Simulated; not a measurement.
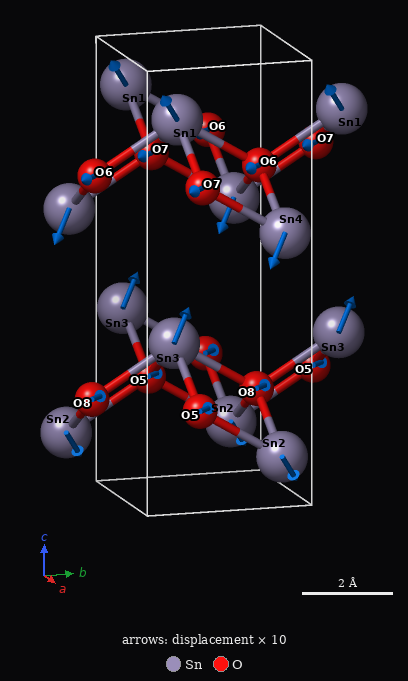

This is a relaxation of a crystal of SnO (set up in Cmce). The starting structure is drawn; blue arrows show the displacements (the part carried along by the change of the cell is left out), 10 times their true length.

Style: ball-and-stick. Shown: the cell of the calculation, slightly off an axis.

Case: relaxed functional: PBEsol.

Theory: DFT PBEsol, scalar-relativistic, plane waves, PAW. Settings: plane-wave cutoff 420 eV; k-point mesh 10 × 10 × 4; occupations gaussian; smearing width 0.02 eV; no spin polarisation; cell and atoms relaxed; force threshold 0.01 eV/Å; at most 60 steps.

Q: Atoms of which element are displaced furthest, and by how much?

A: Tin: up to 0.10 Å, against 0.06 Å for oxygen.

Q: Describe the change and its energy.

A: The largest moves relative to the cell, 0.10 Å, are those of Sn1, Sn2, Sn3 and Sn4. Sn1 goes along [2 −2 1]. Largest moves by element: Sn 0.10 Å, O 0.06 Å. The volume changes by −10.1 %, with a = b 3.871 → 3.806 Å (−1.7 %), c 10.222 → 9.505 Å (−7.0 %). Some distances before and after: Sn1–O6 2.264 → 2.224 Å. The space group (tolerance 0.01 Å) goes from Cmce (No. 64) to P4/nmm (No. 129). Over 8 accepted moves (11 points after the start) the energy falls by 19.8 meV per atom. The largest force component goes from 0.38 to 0.00094 eV/Å. The pressure goes from −4.05 to −0.01 GPa. At 3 points the geometry stayed and the basis and grid were re-selected for the new cell (energy shift of 3.1 meV per atom at most each time). Cost: 9 min on 2 threads of Intel(R) Xeon(R) Processor @ 2.50GHz (Skylake/Cascade Lake), with other jobs on the host, peak memory 0.8 GiB.

Limits of the set-up: layers or molecules are held without a dispersion correction, so any spacing between them is unreliable.
